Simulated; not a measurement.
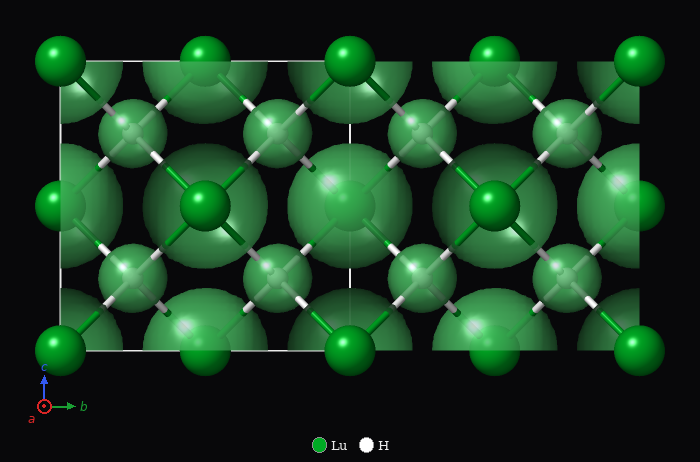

Figure. LuH₂. Isosurface of the valence electron density at 0.4 e/Å³ (green), seen along the a axis. Sticks mark near contacts.

Space group Fm-3m; changed on purpose from its base cell (volume × 0.97); computed pressure about 3 GPa in this cell; computed without spin polarisation.

Theory: DFT PBE, scalar-relativistic, plane waves, PAW.

In a PAW calculation such maps are meaningful between the atoms, not at the nuclei.

### How is the density connected at this value?

At this value the density breaks into separate islands; it holds about 85 % of the electrons treated as valence. It bridges none of the near contacts. It is pinched off along the sampled Lu–H (2.15 Å) contacts. On the grid the lowest density along these lines, outside the cores, is 0.28 e/Å³ (Lu–H, 2.15 Å).

Cost: the PBE single point behind this (3 atoms in its input) took 22 s (wall time) on one thread of AMD EPYC 7571. The host was shared, so the time is rough. The program was a development build.
